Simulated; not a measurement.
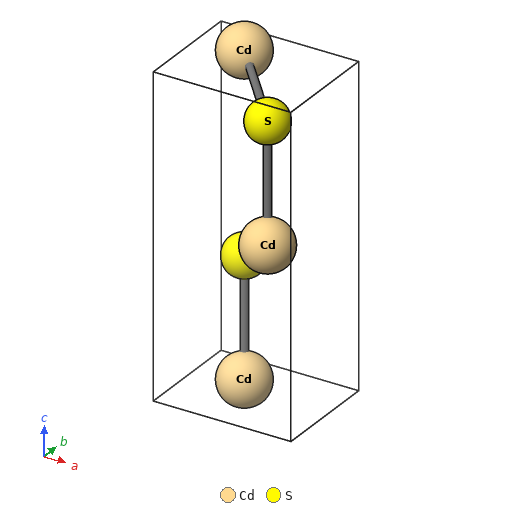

System: CdS, space group P6_3mc (No. 186). The picture shows the cell.

Starting cell:
```yaml
crystal:
  lattice:
    - [4.19657, 0.00000, 0.00000]
    - [-2.09828, 3.63433, 0.00000]
    - [0.00000, 0.00000, 6.82828]
  atoms:
    - { symbol: Cd, position: [0.33333, 0.66667, 0.00419] }
    - { symbol: Cd, position: [0.66667, 0.33333, 0.50419] }
    - { symbol: S, position: [0.33333, 0.66667, 0.38081] }
    - { symbol: S, position: [0.66667, 0.33333, 0.88081] }
```

Method: harmonic phonon frequencies at the irreducible points of a q mesh with atoms at rest in the given cell, q in fractions of the reciprocal cell vectors, no long-range term at q = 0, imaginary frequencies are negative, the first points where there are many; plane waves with PAW datasets. Level: PBE, no spin polarisation.

wave cutoff 420 eV; k mesh 12×12×4; occupations fixed; pressure 0 GPa; phonon method linear response; q mesh 2×2×1.

Describe the result: the phonon frequencies at several wave vectors (in fractions of the reciprocal vectors of the given cell).

No frequency is imaginary, so the structure is stable to these displacements at the wave vectors computed. The highest mode among the wave vectors computed lies at 280.2 cm⁻¹, at (0 −0.5 0) (at the zone centre itself the field of polar modes is left out).

```tsv
at	frequency (cm⁻¹)
(0 0 0)	0.0
(0 0 0)	0.0
(0 0 0)	0.0
(0 0 0)	43.4
(0 0 0)	43.4
(0 0 0)	128.8
(0 0 0)	211.5
(0 0 0)	219.3
(0 0 0)	219.3
(0 0 0)	231.5
(0 0 0)	231.5
(0 0 0)	280.1
(0 -0.5 0)	42.5
(0 -0.5 0)	55.1
(0 -0.5 0)	59.8
(0 -0.5 0)	68.8
(0 -0.5 0)	121.5
(0 -0.5 0)	132.5
(0 -0.5 0)	235.4
(0 -0.5 0)	239.5
(0 -0.5 0)	254.6
(0 -0.5 0)	258.8
(0 -0.5 0)	270.5
(0 -0.5 0)	280.2
```

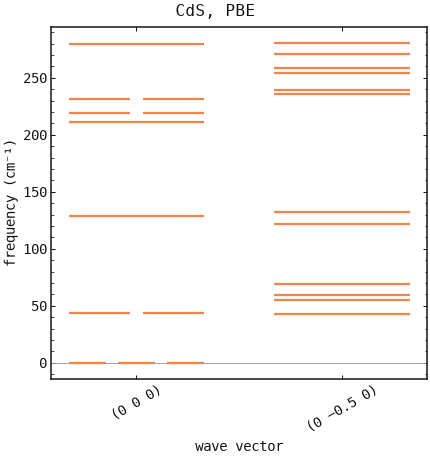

Imaginary frequencies are drawn as negative.

Limits of the calculation: response not fully shown to be converged on the k mesh.

Timing: a run of the PBE phonon calculation behind this took 40 min of wall time on one thread of Intel Xeon at 2.5 GHz (Skylake/Cascade Lake), with a peak memory of 2 GiB. Launch command: `dft run input.yaml --threads 1 --pin off --max-ram 2560MiB --backend cpu --events-out ev --progress --plain --runs-dir out`. The host was shared, so the time is rough. The program was a development build.
